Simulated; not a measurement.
Start from this file.

```yaml
crystal:
  lattice:
    - [5.10538, 0.00000, 0.00000]
    - [-2.55269, 4.42139, 0.00000]
    - [0.00000, 0.00000, 5.58505]
  atoms:
    - { symbol: Si, position: [0.00000, 0.50000, 0.83333] }
    - { symbol: Si, position: [0.50000, 0.50000, 0.16667] }
    - { symbol: Si, position: [0.50000, 0.00000, 0.50000] }
    - { symbol: O, position: [0.58396, 0.79198, 0.33333] }
    - { symbol: O, position: [0.79198, 0.58396, 0.00000] }
    - { symbol: O, position: [0.79198, 0.20802, 0.66667] }
    - { symbol: O, position: [0.41604, 0.20802, 0.33333] }
    - { symbol: O, position: [0.20802, 0.41604, 0.00000] }
    - { symbol: O, position: [0.20802, 0.79198, 0.66667] }
```

Question: Describe what this structure looks like.

Answer: The structure is one of SiO2. It belongs to space group P6_422 (No. 181) and has a primitive hexagonal lattice. In the cell are 3 Si, 6 O, which makes 3 formula units. The neighbours of Si are four O in a tetrahedral arrangement at 1.62 Å. The O atoms are each bonded to two Si in a bent arrangement at 1.62 Å. The bonds build a three-dimensional framework.

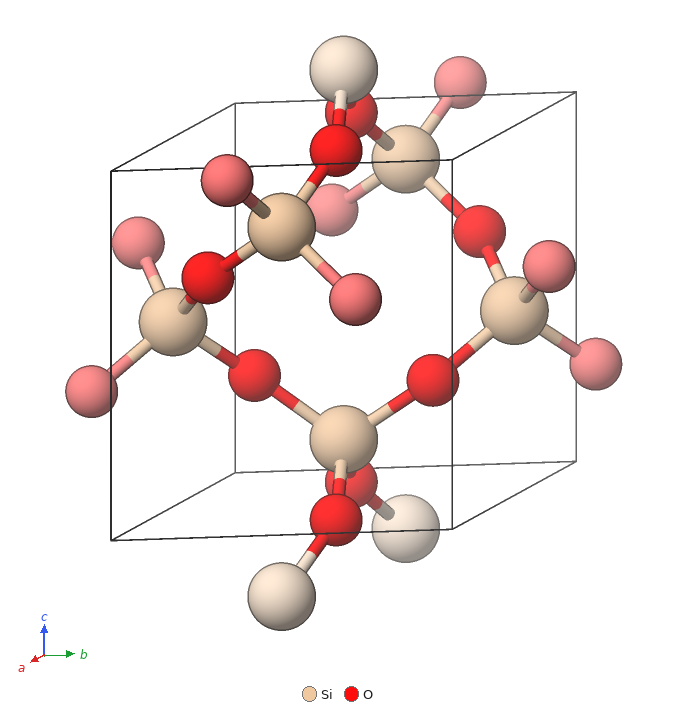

Ball-and-stick drawing of the structure, looking slightly off an axis. The wireframe shows the conventional unit cell. Atoms outside the box are added where they are bonded to one inside, in fainter colours.

The initial geometry was a structure listed in the Materials Project. Earlier steps of the study, as a rule a relaxation of our own, may have changed the cell and positions, so they can lie some per cent off the listed ones. The program was used for an electronic-structure calculation on it.

Run time: the PBE single point behind this (18 atoms in its input) took 1.1 s of wall time on 4 threads of Arm Neoverse V2, with a peak memory of 0.27 GiB. Launch command: `dft run input.yaml --threads 4 --pin off --max-ram 9216MiB --backend cpu --events-out ev --progress --plain --runs-dir out`. The host was shared, and the program was a development build.
